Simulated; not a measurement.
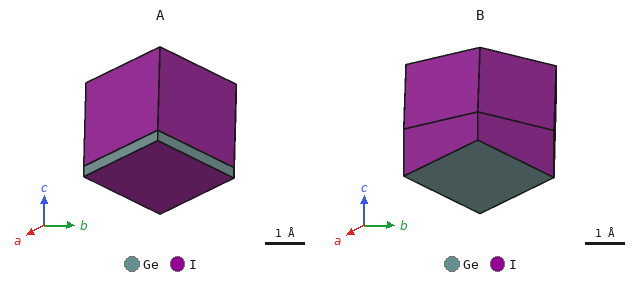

Computed Voronoi cells of the 2 sites of this structure, drawn to one scale and in one orientation; each face has the colour of the neighbour behind it.

GeI2, space group P-3m1 (No. 164), a = 3.918 Å, b = 3.918 Å, c = 6.247 Å, α = 90.00°, β = 90.00°, γ = 120.00°

```json
{"site": "Ge", "Wyckoff": "1a", "x": "0.0000", "y": "0.0000", "z": "0.0000"}
{"site": "I", "Wyckoff": "2d", "x": "0.3333", "y": "0.6667", "z": "0.2805"}
```

Source: the geometry relaxed at a target pressure of 8 GPa with the program, DFT PBEsol, scalar-relativistic, plane waves, PAW.

Q: Which cell belongs to which site?

A: A is Ge (12 faces above 1 % of the solid angle, 23.3 Å³, mostly facing I); B is I (12 faces above 1 % of the solid angle, 29.9 Å³, facing I 53 %, Ge 47 %).

Timing: the run behind this (3 atoms in its input) took 28 s of wall time on one thread (processor not recorded). The program was a development build.
